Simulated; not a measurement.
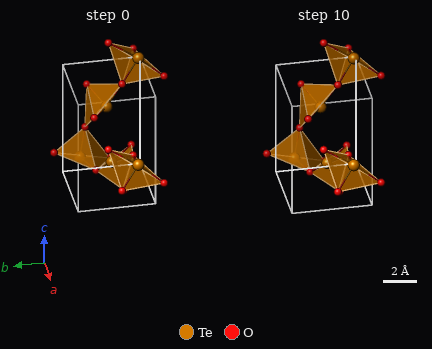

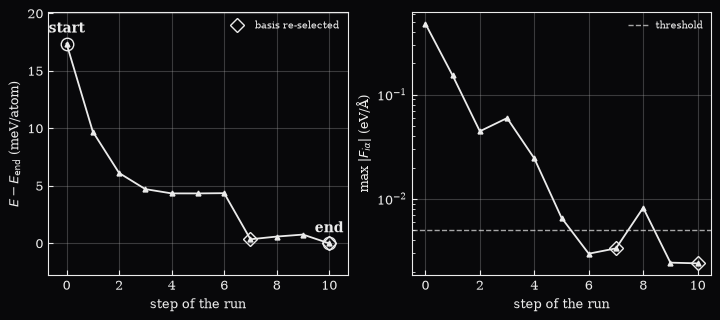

First and last geometry of a relaxation of a crystal of TeO2 (built on the database structure type), with the history of the run. A polyhedral model of the cell of the calculation, seen from a free direction.

The calculation used DFT, PBE, plane waves, PAW.

The input:
```yaml
crystal:
  lattice:
    - [4.82587151, 0.0, 0.0]
    - [0.0, 4.82587151, 0.0]
    - [0.0, 0.0, 7.65413938]
  atoms:
    - { symbol: Te, position: [0.02724765, 0.02724765, 0.0] }
    - { symbol: Te, position: [0.47275235, 0.52724765, 0.75] }
    - { symbol: Te, position: [0.52724765, 0.47275235, 0.25] }
    - { symbol: Te, position: [0.97275235, 0.97275235, 0.5] }
    - { symbol: O, position: [0.25993529, 0.13948882, 0.18472913] }
    - { symbol: O, position: [0.36051118, 0.75993529, 0.93472913] }
    - { symbol: O, position: [0.63948882, 0.24006471, 0.43472913] }
    - { symbol: O, position: [0.75993529, 0.36051118, 0.06527087] }
    - { symbol: O, position: [0.24006471, 0.63948882, 0.56527087] }
    - { symbol: O, position: [0.74006471, 0.86051118, 0.68472913] }
    - { symbol: O, position: [0.13948882, 0.25993529, 0.81527087] }
    - { symbol: O, position: [0.86051118, 0.74006471, 0.31527087] }
kpoints:
  mp_grid: { grid: [6, 6, 4] }
hamiltonian:
  xc: pbe
scf:
  occupations: { method: fermi_dirac, width: 0.02 }
relax:
  f_tol: 0.005
  cell: {}
```

> Did the run converge, and what did it change?

It converged. The largest moves relative to the cell, 0.054 Å, are those of 8 atoms (O5, O6, O7, O8 and others). O11 goes roughly along [1 −1 −1]. By element the largest moves are O 0.054 Å, Te 0.050 Å. Cell: a = b 4.826 → 4.994 Å (+3.5 %), c 7.654 → 7.655 Å (0.0 %). Volume +7.1 %. Among the contacts that change: Te1–O6 2.121 → 2.168 Å, Te1–O11 1.885 → 1.908 Å. Bond angles that change, for instance: O10–Te2–O11 167.8° → 172.3°. The space group stays P4_32_12 (No. 96). Over 8 accepted moves (10 points after the start) the energy falls by 17.4 meV per atom. Largest force component: 0.48 eV/Å at the start, 0.0024 eV/Å at the end. Pressure: 6.23 GPa at the start and 0.04 GPa at the end. At 2 points the geometry stayed and the basis and grid were re-selected for the new cell (energy shift of 4.0 meV per atom at most each time). Cost: 16 s on 1 × NVIDIA H100 80GB HBM3 with 2 threads of AMD EPYC 7R13 Processor (Zen 3) (shared host), peak memory 1.2 GiB.

| step | E − E(0), meV/atom | largest force component, eV/Å | pressure, GPa | volume, Å³/atom | note |
| --- | --- | --- | --- | --- | --- |
| 0 | 0.00 | 0.4792 | 6.23 | 14.855 |  |
| 1 | -7.66 | 0.1526 | -0.52 | 16.173 |  |
| 2 | -11.25 | 0.0445 | 0.09 | 15.866 |  |
| 3 | -12.66 | 0.0596 | 0.42 | 15.680 |  |
| 4 | -13.03 | 0.0245 | 0.17 | 15.661 |  |
| 5 | -13.03 | 0.0066 | 0.00 | 15.688 |  |
| 6 | -13.01 | 0.0030 | -0.02 | 15.695 |  |
| 7 | -17.02 | 0.0034 | 0.39 | 15.695 | same geometry, new basis |
| 8 | -16.78 | 0.0082 | 0.05 | 15.852 |  |
| 9 | -16.61 | 0.0024 | 0.01 | 15.908 |  |
| 10 | -17.37 | 0.0024 | 0.04 | 15.908 | same geometry, new basis |
